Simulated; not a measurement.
**GdPt$_{2}$Si$_{2}$: density-of-states calculation (part 1 of 2)**

GdPt$_{2}$Si$_{2}$ (10 atoms in the cell), computed with DFT PBE, spin-orbit coupling, plane waves, PAW.

The structure derives from an entry of the Crystallography Open Database. Figures and captions count atoms from 1; the log counts them from 0 in places.

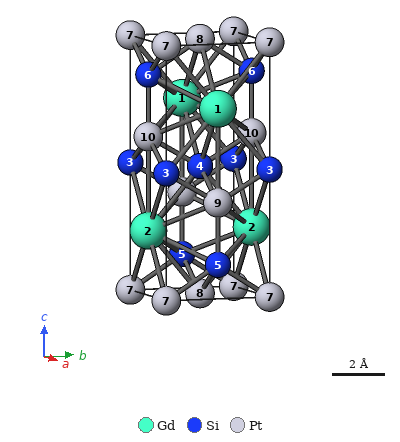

*The structure (ball-and-stick view of the cell of the calculation, seen slightly off an axis; atoms are numbered from 1 in the order of the input).*

### Summary

```json
{"quantity": "outcome", "value": "converged"}
{"quantity": "space group (tolerance 0.01 Å)", "value": "P4/nmm (129)"}
{"quantity": "electrons treated", "value": "124"}
{"quantity": "free energy", "value": "−71469.3065 eV"}
{"quantity": "Fermi energy", "value": "16.230 eV"}
{"quantity": "gap on the k-point mesh", "value": "none (metallic)"}
{"quantity": "net moment of the cell", "value": "14.00 μB"}
{"quantity": "integrated absolute moment", "value": "14.17 μB"}
{"quantity": "pressure", "value": "−0.39 GPa"}
{"quantity": "largest force (length of the vector)", "value": "0.053 eV/Å"}
{"quantity": "hardware", "value": "4 threads of Arm Neoverse V2, 24 GiB of memory available, shared host"}
{"quantity": "wall time", "value": "5.7 min (CPU time 23 min)"}
{"quantity": "peak memory", "value": "3.1 GiB"}
```

### Notes

Warnings of the run: the SCF threshold is looser than advised for the printed stress.

### The input
```yaml
crystal:
  lattice:
    - [4.2192531146, 0.0, 0.0]
    - [0.0, 4.2192531146, 0.0]
    - [0.0, 0.0, 9.8893267687]
  atoms:
    - { symbol: Gd, position: [0.0, 0.5, 0.746189369], spin: 7.0, spin_axis: [0.0, 0.0, 1.0] }
    - { symbol: Gd, position: [0.5, 0.0, 0.253810631], spin: 7.0, spin_axis: [0.0, 0.0, 1.0] }
    - { symbol: Si, position: [0.0, 0.0, 0.5] }
    - { symbol: Si, position: [0.5, 0.5, 0.5] }
    - { symbol: Si, position: [0.0, 0.5, 0.1335781697] }
    - { symbol: Si, position: [0.5, 0.0, 0.8664218303] }
    - { symbol: Pt, position: [0.0, 0.0, 0.0] }
    - { symbol: Pt, position: [0.5, 0.5, 0.0] }
    - { symbol: Pt, position: [0.0, 0.5, 0.3771033971] }
    - { symbol: Pt, position: [0.5, 0.0, 0.6228966029] }
basis:
  ecutwfc: 420
  ecutrho_ratio: 4
kpoints:
  mp_grid: { grid: [6, 6, 4] }
hamiltonian:
  xc: pbe
scf:
  occupations: { method: gaussian, width: 0.05 }
output:
  forces: true
  stress: true
  eigenvalues: true
  populations: true
  hubbard: { sites: [{ species: Gd, l: f }] }
  dos: { projected: true, de: 0.02 }
  write_density: true
  write_potential: true
  elf: true
  volumetric_format: npy
magnetization:
  noncollinear: true
  spin_orbit: true
```

Run as:
```bash
dft run input.yaml --threads 4 --pin off --max-ram 8192MiB --backend cpu --events-out ev --progress --plain --runs-dir out
```

### Output
```
Warning: output.stress: scf.convergence.dr2_threshold = 1e-7 eV (the SCF's general default) is looser than the 1e-9 eV advised for a printed stress (1e-10 eV for each atom of the cell: 10). What an SCF threshold leaves in a stress goes as its square root, and in the free energy as the threshold itself, and one threshold admits the most on a small cell: of the crystals measured, under no hybrid functional and no lock of the moments, on runs that ended without the residual-converged pass, on stresses that held no estimate of that error, the worst erred by over 100 MPa in a component at 1e-7 eV an atom and by under 5 at 1e-10. Set scf.convergence.dr2_threshold to 1e-9 eV or tighter. The threshold is an SCF's pass mark: one that does not reach it within its budget of iterations ends unconverged, or closes short of it on a stop that the run arms, and scf.convergence.dr2_threshold's page says what that costs each kind of run
Gd: projections on atomic orbitals take those of the free atom [Kr 4d10] 4f7 5s2 5p6 5d1 6s2, of charge +0.00 (hamiltonian.pseudopotentials.projection_atoms); the dataset's partial waves leave at most 3.2e-4 of an orbital's norm unspanned inside its sphere
Engine: dft, aarch64-unknown-linux-gnu
Pseudopotentials: kind: paw_fr
Pseudopotential: Gd, paw_fr, valence charge 18, recommended cutoff 420 eV (normal), Gd.paw#standard-fr
Pseudopotential: Si, paw_fr, valence charge 4, recommended cutoff 420 eV (normal), Si.paw#standard-fr
Pseudopotential: Pt, paw_fr, valence charge 18, recommended cutoff 420 eV (normal), Pt.paw#standard-fr
Functional definition: PBE
  parameter kappa = 0.804
  parameter beta = 0.06672455060314922
  exchange = pbe_x(kappa = kappa, mu = beta*pi^2/3)
  correlation = pbe_c(beta = beta)
Crystal: 10 atoms, lattice volume = 176.051 Å³
Basis set: ecut = 420 eV, 3389 PW (Γ), exchange–correlation on 60×60×144 points (8 copies of the dense FFT grid, shifted against one another)
Bands: 150, of which v1, the nominal top of the filled ones, is band 124 counted from 1 (123 counted from 0)
Symmetry: 8 space group operations + 8 with time reversal
Magnetic group: BNS 129.417 (UNI 1077), of the structure as read, at distance tolerance 5.6e-5 Å
k-points: 30 of 144 (time reversal used)
Projection manifold: j_resolved (fully-relativistic pseudo-atomic orbitals)
Non-local potential: Gd, projectors of the file, l = 0: 3, l = 1: 4, l = 2: 4, l = 3: 6
Non-local potential: Si, projectors of the file, l = 0: 2, l = 1: 4, l = 2: 4
Non-local potential: Pt, projectors of the file, l = 0: 3, l = 1: 4, l = 2: 4, l = 3: 2
PAW form: soft (Blöchl's): semilocal exchange-correlation on the pseudo side does not see the compensation charge
PAW one-centre angular grid: Gd, 590 points (default); XC on 64 Gauss nodes
PAW one-centre angular grid: Si, 110 points (default); XC on 64 Gauss nodes
PAW one-centre angular grid: Pt, 590 points (default); XC on 64 Gauss nodes
Initial density: superposition of atomic densities (chi_scale 0.1, normalization cell, long waves kept (reshape's long-wave potential 0.09 eV rms))
Starting moments: Σ|m| = 14 μB on 2 of 10 sites
Initial wavefunctions: pseudopotential atomic-orbital guess
Functional: x = pbe(κ = 0.804, μ = 0.2195149727645171), c = pbe(β = 0.06672455060314922)
SCF iter   1: F=—  HF=-71492.090058 eV  |F-HF|=—  |Δ(HF+E_count)|=         —  Δρ=6.41e-1  dr2=1.12e3  dr2_m=4.27e1  ethr=3.10e-3  |M|=2.24e0 ∫|m|=2.36e0 μB  |m|>n=0.0e0 m-floor=0.0e0 τ_xc=0.0e0 mc-row=0.0e0  β_m=0.30  ⟨swp⟩=6.1  Hψ=20189  notcnv=0  defer=26
preconditioner: auto → Kerker (q_TF=auto, 2.573 Å⁻¹)  [metal: Δε(μ)=0.010 eV  Ē_g=7.354 eV  σ=0.050 eV  W_gap=0.11  n_scr=56 (ndim 8)  ℏωp=26.3 eV  f_vac=0.000  D(μ)=15.12/eV (n_scr^D=192)]
spin=Noncollinear: Kerker preconditioning applied to the charge; magnetization (m_x, m_y, m_z) channels mix plain (no charge-response kernel on spin).
SCF iter   2: F=—  HF=-71695.865930 eV  |F-HF|=—  |Δ(HF+E_count)|=    2.04e2  Δρ=8.38e-1  dr2=1.36e3  dr2_m=2.56e1  ethr=3.10e-3  |M|=1.28e0 ∫|m|=1.33e0 μB  |m|>n=0.0e0 m-floor=0.0e0 τ_xc=4.0e-3 mc-row=0.0e0  β_m=0.30  ⟨swp⟩=11.1  Hψ=15550  notcnv=0  defer=539
SCF iter   3: F=—  HF=-71484.699911 eV  |F-HF|=—  |Δ(HF+E_count)|=    2.11e2  Δρ=5.02e-1  dr2=4.64e2  dr2_m=1.84e0  ethr=3.10e-3  |M|=5.95e0 ∫|m|=6.14e0 μB  |m|>n=0.0e0 m-floor=0.0e0 τ_xc=2.1e-3 mc-row=0.0e0  β_m=0.30  ⟨swp⟩=6.3  Hψ=12021  notcnv=0  defer=473
SCF iter   4: F=—  HF=-71739.755460 eV  |F-HF|=—  |Δ(HF+E_count)|=    2.55e2  Δρ=8.50e-1  dr2=1.47e3  dr2_m=1.41e1  ethr=3.10e-3  |M|=5.85e-1 ∫|m|=8.62e-1 μB  |m|>n=0.0e0 m-floor=0.0e0 τ_xc=3.9e-3 mc-row=0.0e0  β_m=0.30  ⟨swp⟩=9.3  Hψ=19443  notcnv=0  defer=408
SCF iter   5: F=—  HF=-71461.766153 eV  |F-HF|=—  |Δ(HF+E_count)|=    2.78e2  Δρ=2.99e-1  dr2=6.76e1  dr2_m=3.61e1  ethr=3.10e-3  |M|=9.00e0 ∫|m|=9.03e0 μB  |m|>n=0.0e0 m-floor=0.0e0 τ_xc=3.0e-3 mc-row=0.0e0  β_m=1.00  ⟨swp⟩=12.1  Hψ=23024  notcnv=0  defer=471
SCF iter   6: F=—  HF=-71461.662809 eV  |F-HF|=—  |Δ(HF+E_count)|=   1.03e-1  Δρ=2.63e-1  dr2=6.77e0  dr2_m=2.79e1  ethr=3.10e-3  |M|=1.30e1 ∫|m|=1.32e1 μB  |m|>n=0.0e0 m-floor=0.0e0 τ_xc=7.8e-3 mc-row=0.0e0  β_m=1.00  ⟨swp⟩=10.4  Hψ=17692  notcnv=0  defer=374
SCF iter   7: F=—  HF=-71463.629496 eV  |F-HF|=—  |Δ(HF+E_count)|=    1.97e0  Δρ=2.66e-1  dr2=1.35e2  dr2_m=9.44e0  ethr=3.10e-3  |M|=9.80e0 ∫|m|=1.02e1 μB  |m|>n=0.0e0 m-floor=3.1e-5 τ_xc=9.3e-3 mc-row=3.1e-5  β_m=0.30  ⟨swp⟩=8.4  Hψ=11018  notcnv=0  defer=577
SCF iter   8: F=—  HF=-71461.910206 eV  |F-HF|=—  |Δ(HF+E_count)|=    1.72e0  Δρ=6.98e-2  dr2=8.54e0  dr2_m=2.91e-1  ethr=3.10e-3  |M|=1.22e1 ∫|m|=1.24e1 μB  |m|>n=0.0e0 m-floor=0.0e0 τ_xc=5.5e-3 mc-row=0.0e0  β_m=1.00  ⟨swp⟩=10.2  Hψ=18495  notcnv=0  defer=502
SCF iter   9: F=—  HF=-71465.790143 eV  |F-HF|=—  |Δ(HF+E_count)|=    3.88e0  Δρ=7.43e-2  dr2=2.36e0  dr2_m=2.23e0  ethr=3.10e-3  |M|=1.29e1 ∫|m|=1.30e1 μB  |m|>n=0.0e0 m-floor=0.0e0 τ_xc=4.0e-3 mc-row=0.0e0  β_m=1.00  ⟨swp⟩=4.9  Hψ=8950  notcnv=0  defer=500
SCF iter  10: F=—  HF=-71466.676535 eV  |F-HF|=—  |Δ(HF+E_count)|=   8.86e-1  Δρ=5.97e-2  dr2=6.38e-2  dr2_m=1.44e0  ethr=1.90e-3  |M|=1.36e1 ∫|m|=1.39e1 μB  |m|>n=0.0e0 m-floor=0.0e0 τ_xc=4.0e-3 mc-row=0.0e0  β_m=1.00  ⟨swp⟩=5.7  Hψ=7329  notcnv=0  defer=471
SCF iter  11: F=—  HF=-71467.101045 eV  |F-HF|=—  |Δ(HF+E_count)|=   4.25e-1  Δρ=1.11e-2  dr2=2.32e-1  dr2_m=3.33e-2  ethr=5.15e-5  |M|=1.39e1 ∫|m|=1.41e1 μB  |m|>n=0.0e0 m-floor=0.0e0 τ_xc=3.7e-3 mc-row=0.0e0  β_m=1.00  ⟨swp⟩=7.5  Hψ=11042  notcnv=0  defer=459
SCF iter  12: F=—  HF=-71468.140163 eV  |F-HF|=—  |Δ(HF+E_count)|=    1.04e0  Δρ=1.45e-2  dr2=4.53e-1  dr2_m=5.82e-3  ethr=5.15e-5  |M|=1.40e1 ∫|m|=1.42e1 μB  |m|>n=0.0e0 m-floor=0.0e0 τ_xc=2.9e-3 mc-row=0.0e0  β_m=0.30  ⟨swp⟩=6.5  Hψ=9829  notcnv=0  defer=540
Mixer restart at iter 12: flushing history
spin-set hold released at iteration 12 (site moments contracting): the magnetisation degrees of freedom join the quasi-Newton model from the next iteration; the mixer history was flushed
SCF iter  13: F=—  HF=-71468.699189 eV  |F-HF|=—  |Δ(HF+E_count)|=   5.59e-1  Δρ=4.32e-3  dr2=4.47e-2  dr2_m=6.33e-4  ethr=5.15e-5  |M|=1.39e1 ∫|m|=1.41e1 μB  |m|>n=0.0e0 m-floor=0.0e0 τ_xc=2.4e-3 mc-row=0.0e0  β_m=0.62  ⟨swp⟩=6.9  Hψ=10973  notcnv=0  defer=517
SCF iter  14: F=—  HF=-71469.569909 eV  |F-HF|=—  |Δ(HF+E_count)|=   8.71e-1  Δρ=1.83e-2  dr2=6.85e-1  dr2_m=9.98e-3  ethr=3.60e-5  |M|=1.41e1 ∫|m|=1.43e1 μB  |m|>n=0.0e0 m-floor=0.0e0 τ_xc=2.2e-3 mc-row=0.0e0  β_m=0.49  ⟨swp⟩=8.8  Hψ=13451  notcnv=0  defer=582
SCF iter  15: F=—  HF=-71469.313722 eV  |F-HF|=—  |Δ(HF+E_count)|=   2.56e-1  Δρ=4.06e-3  dr2=3.98e-2  dr2_m=3.52e-3  ethr=3.60e-5  |M|=1.40e1 ∫|m|=1.42e1 μB  |m|>n=0.0e0 m-floor=0.0e0 τ_xc=2.0e-3 mc-row=0.0e0  β_m=0.58  ⟨swp⟩=8.7  Hψ=12889  notcnv=0  defer=578
SCF iter  16: F=—  HF=-71469.306646 eV  |F-HF|=—  |Δ(HF+E_count)|=   7.08e-3  Δρ=9.02e-4  dr2=2.47e-3  dr2_m=1.57e-4  ethr=3.21e-5  |M|=1.40e1 ∫|m|=1.42e1 μB  |m|>n=0.0e0 m-floor=0.0e0 τ_xc=1.9e-3 mc-row=0.0e0  β_m=0.74  ⟨swp⟩=5.9  Hψ=8110  notcnv=0  defer=567
SCF iter  17: F=—  HF=-71469.306354 eV  |F-HF|=—  |Δ(HF+E_count)|=   2.92e-4  Δρ=2.44e-4  dr2=1.94e-4  dr2_m=1.33e-5  ethr=1.99e-6  |M|=1.40e1 ∫|m|=1.42e1 μB  |m|>n=0.0e0 m-floor=0.0e0 τ_xc=2.0e-3 mc-row=0.0e0  β_m=0.87  ⟨swp⟩=5.5  Hψ=9032  notcnv=0  defer=541
SCF iter  18: F=—  HF=-71469.306533 eV  |F-HF|=—  |Δ(HF+E_count)|=   1.79e-4  Δρ=4.82e-4  dr2=4.53e-4  dr2_m=6.56e-5  ethr=1.56e-7  |M|=1.40e1 ∫|m|=1.42e1 μB  |m|>n=0.0e0 m-floor=0.0e0 τ_xc=2.1e-3 mc-row=0.0e0  β_m=0.87  ⟨swp⟩=6.1  Hψ=9342  notcnv=0  defer=510
SCF iter  19: F=—  HF=-71469.306464 eV  |F-HF|=—  |Δ(HF+E_count)|=   6.90e-5  Δρ=4.93e-5  dr2=4.98e-6  dr2_m=1.26e-7  ethr=1.56e-7  |M|=1.40e1 ∫|m|=1.42e1 μB  |m|>n=0.0e0 m-floor=0.0e0 τ_xc=2.1e-3 mc-row=0.0e0  β_m=0.83  ⟨swp⟩=3.7  Hψ=7671  notcnv=0  defer=505
SCF iter  20: F=—  HF=-71469.306464 eV  |F-HF|=—  |Δ(HF+E_count)|=   3.17e-7  Δρ=4.25e-5  dr2=3.50e-6  dr2_m=5.31e-7  ethr=4.02e-9  |M|=1.40e1 ∫|m|=1.42e1 μB  |m|>n=0.0e0 m-floor=0.0e0 τ_xc=2.1e-3 mc-row=0.0e0  β_m=0.91  ⟨swp⟩=4.6  Hψ=9699  notcnv=0  defer=505
SCF iter  21: F=—  HF=-71469.306464 eV  |F-HF|=—  |Δ(HF+E_count)|=   1.23e-7  Δρ=1.10e-5  dr2=4.81e-7  dr2_m=1.71e-8  ethr=2.82e-9  |M|=1.40e1 ∫|m|=1.42e1 μB  |m|>n=0.0e0 m-floor=0.0e0 τ_xc=2.1e-3 mc-row=0.0e0  β_m=0.95  ⟨swp⟩=3.0  Hψ=7187  notcnv=0  defer=505
SCF iter  22: F=—  HF=-71469.306464 eV  |F-HF|=—  |Δ(HF+E_count)|=   1.03e-8  Δρ=8.59e-6  dr2=2.30e-7  dr2_m=2.63e-8  ethr=3.88e-10  |M|=1.40e1 ∫|m|=1.42e1 μB  |m|>n=0.0e0 m-floor=0.0e0 τ_xc=2.1e-3 mc-row=0.0e0  β_m=0.81  ⟨swp⟩=4.1  Hψ=8524  notcnv=0  defer=504
iter 23 met the thresholds in force, and the SCF goes on: an eigenvalue changes by 1.03 meV, over its tolerance of 0.50 meV (output.eigenvalues, Limitations)
SCF iter  23: F=-71469.306464 eV  HF=-71469.306464 eV  |F-HF|=7.66e-8  |Δ(HF+E_count)|=   1.20e-8  Δρ=5.15e-6  dr2=7.46e-8  dr2_m=5.12e-9  ethr=8.06e-11  |M|=1.40e1 ∫|m|=1.42e1 μB  |m|>n=0.0e0 m-floor=0.0e0 τ_xc=2.1e-3 mc-row=0.0e0  β_m=0.74  ⟨swp⟩=24.9  Hψ=53103  notcnv=0
SCF iter  24: F=-71469.306464 eV  HF=-71469.306464 eV  |F-HF|=3.11e-9  |Δ(HF+E_count)|=   8.83e-9  Δρ=1.19e-6  dr2=4.26e-9  dr2_m=3.61e-10  ethr=6.01e-11  |M|=1.40e1 ∫|m|=1.42e1 μB  |m|>n=0.0e0 m-floor=0.0e0 τ_xc=2.1e-3 mc-row=0.0e0  ⟨swp⟩=6.8  Hψ=28539  notcnv=0
SCF 1 converged in 24 iterations: F = -71469.306464 eV  dr2 = 4.26e-9
  greatest PAW one-centre occupation: 1.000 electrons in one spin orbital (limit 2), on the Pt atom at site 9 (counted from 0), in its partial waves of l = 0
```

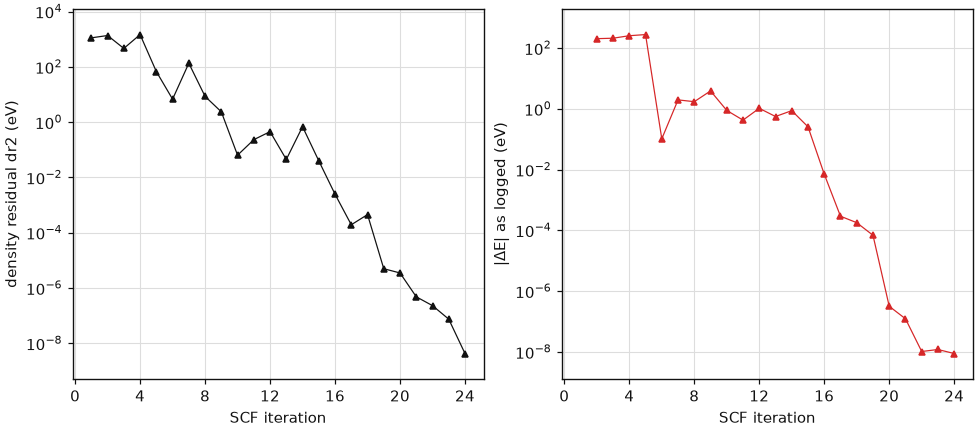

*Convergence of the self-consistent field: density residual dr2 and size of the energy change against the SCF iteration.*

The residual falls unevenly and jumps up by a factor of two or more 5 times on the way down.

```
SCF converged after 24 iterations
an eigenvalue changed by more than its tolerance at an iteration that met the thresholds in force, so the SCF went on 1 time: the last check found none over its tolerance
Magnetization: |M| = 14.0015 μB,  M = (+0.0000, +0.0000, +14.0015) μB
Absolute magnetization: 14.1666 μB (∫|m|, with the PAW one-centre terms)
  site 0: m = (+0.0000, +0.0000, +6.9150) μB, |m| = 6.9150 μB  (R = 1.32 Å)
  site 1: m = (-0.0000, +0.0000, +6.9150) μB, |m| = 6.9150 μB  (R = 1.32 Å)
  site 2: m = (+0.0000, +0.0000, -0.0116) μB, |m| = 0.0116 μB  (R = 1.00 Å)
  site 3: m = (-0.0000, -0.0000, -0.0116) μB, |m| = 0.0116 μB  (R = 1.00 Å)
  site 4: m = (-0.0000, +0.0000, -0.0065) μB, |m| = 0.0065 μB  (R = 0.99 Å)
  site 5: m = (+0.0000, -0.0000, -0.0065) μB, |m| = 0.0065 μB  (R = 0.99 Å)
  site 6: m = (-0.0000, -0.0000, +0.0255) μB, |m| = 0.0255 μB  (R = 1.03 Å)
  site 7: m = (+0.0000, +0.0000, +0.0255) μB, |m| = 0.0255 μB  (R = 1.03 Å)
  site 8: m = (-0.0000, +0.0000, -0.0021) μB, |m| = 0.0021 μB  (R = 0.99 Å)
  site 9: m = (+0.0000, +0.0000, -0.0021) μB, |m| = 0.0021 μB  (R = 0.99 Å)
Free energy (F): -71469.306464 eV
Harris-Foulkes:  -71469.306464 eV  (|F-HF|=3.11e-9)
Internal energy: -71469.297528 eV  (E = F + TS)
E sigma→0 (E₀):  -71469.301996 eV
Entropy (-TS):   -0.008936 eV (-0.894 meV/atom)
Fermi energy:    16.230284 eV
--- Per-component energies (eV) ---
  E_band       = -856.950505
  E_kinetic    = 3529.963320
  E_local      = -12451.824122  (includes V_loc(G=0)·N_el)
  E_nonlocal   = 1419.770114
  E_hartree    = 4958.000128
  E_xc         = -1745.057445
  E_vxc        = -1919.143012  (∫ρ·V_xc dr)
  E_paw        = -52888.989963  (= ΣΔE_a)
  E_vpaw       = -1351.717082  (= ΣTr[D̂ρ^β])
  E_aug_tail   = 0.000674  (compensation charges beyond the density's cutoff)
  E_ewald      = -14291.160234
  E_smearing   = -0.008936  (= −TS)
  E_closure    = 0.000000  (closes the sum)
  Σ components = -71469.306464   (vs F -71469.306464, Δ=0.00e0)
--- Forces (eV/Å), atoms counted from 1 ---
  atom   1  Gd     0.00000000    -0.00000000    -0.00789038
  atom   2  Gd     0.00000000     0.00000000     0.00789038
  atom   3  Si     0.00000000     0.00000000     0.00000000
  atom   4  Si     0.00000000     0.00000000     0.00000000
  atom   5  Si    -0.00000000    -0.00000000     0.05329784
  atom   6  Si    -0.00000000    -0.00000000    -0.05329784
  atom   7  Pt     0.00000000    -0.00000000     0.00000000
  atom   8  Pt     0.00000000    -0.00000000     0.00000000
  atom   9  Pt     0.00000000     0.00000000    -0.02254054
  atom  10  Pt    -0.00000000     0.00000000     0.02254054
  max |Σ_I F_I| component: 2.50e-17 eV/Å
--- Stress (GPa, compression-positive) ---
       -0.384286       0.000000       0.000000
        0.000000      -0.384286       0.000000
        0.000000       0.000000      -0.392260
  P = ⅓ Tr σ = -0.3869 GPa (-3.869 kbar)
--- Band table (eV; the first three rows and the last of 30) ---
```
